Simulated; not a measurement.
CdAs2

Input file:

```
crystal:
  lattice:
    - [-4.0190588514, 4.0190588514, 2.3628173524]
    - [4.0190588514, -4.0190588514, 2.3628173524]
    - [4.0190588514, 4.0190588514, -2.3628173524]
  atoms:
    - { symbol: Cd, position: [0.75, 0.25, 0.5] }
    - { symbol: Cd, position: [0.0, 0.0, 0.0] }
    - { symbol: As, position: [0.375, 0.56329308, 0.68829308] }
    - { symbol: As, position: [0.31329308, 0.125, 0.68829308] }
    - { symbol: As, position: [0.875, 0.68670692, 0.31170692] }
    - { symbol: As, position: [0.43670692, 0.625, 0.31170692] }
basis:
  ecutwfc: 420
kpoints:
  mp_grid: { grid: [10, 10, 10] }
hamiltonian:
  xc: pbe
scf:
  occupations: { method: gaussian, width: 0.01 }
output:
  forces: true
  stress: true
  eigenvalues: true
  write_density: true
  write_potential: true
  elf: true
  volumetric_format: npy
relax:
  adjacent_minimum: "off"
  f_tol: 0.005
  max_steps: 80
  cell: { stress_tol: 0.05 }
```

Command:

```sh
dft run input.yaml --threads 4 --pin off --max-ram 10240MiB --backend cpu --events-out ev --progress --plain --runs-dir out
```

Below, planes, directions and counts refer to the conventional cell (a = 8.14 Å, b = 8.14 Å, c = 4.76 Å, α = 90.00°, β = 90.00°, γ = 90.00°).

The fields are those of the relaxed geometry.

Space group I4₁22; a structure from a database of computed crystals, not necessarily the ambient phase.

Theory: DFT PBE, scalar-relativistic, plane waves, PAW.

In a PAW calculation such maps are meaningful between the atoms, not at the nuclei.

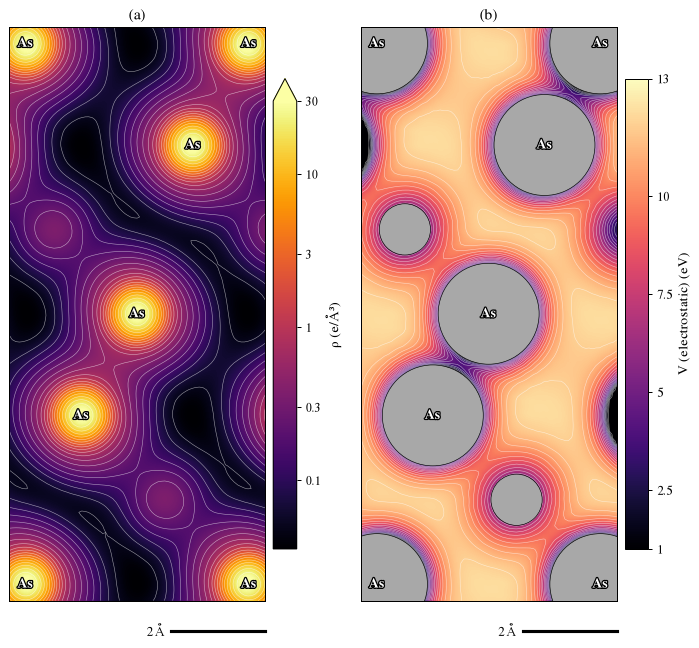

Figure 1. (a) valence charge density (pseudo); (b) electrostatic potential (local pseudopotential plus Hartree) felt by an electron on the (11̄0) plane of the conventional cell. Grey discs cover the atomic cores in the potential map.

**What do the fields say about this system?**

The plane passes through As nuclei.
As–As (2.47 Å): ρ is about 0.54 e/Å³ halfway.
Between the atoms the lowest density in this plane is 0.04 e/Å³.
Outside the cores the potential energy rises away from the atoms and is highest about 2.1 Å from the nearest atoms; its zero is arbitrary.

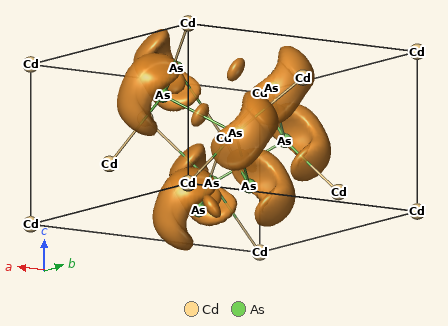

Figure 2. Isosurface of the ELF at 0.7 (orange), seen at an oblique angle. Core shells and regions of very low density are left out. Sticks mark near contacts.

**What do the ELF domains correspond to?**

At this value the surface marks out eight regions between bonded As–As atoms (shared pairs) and eight regions wrapped around As (the valence shell of each), counted in one cell of 12 atoms. Regions shared between cells count once. Along the contacts the grid gives the following. As–As (2.47 Å): the ELF peaks at about 0.75 between the atoms. Cd–As (2.75 Å): the ELF is about 0.40 at the midpoint and 0.15 at its lowest between the atoms.

Cost: the PBE cell relaxation behind this (6 atoms in its input) needed 89 s of wall time on 4 threads of Intel Xeon at 2.7 GHz, with a peak memory of 1 GiB. The host was shared with other jobs. The program was a development build.
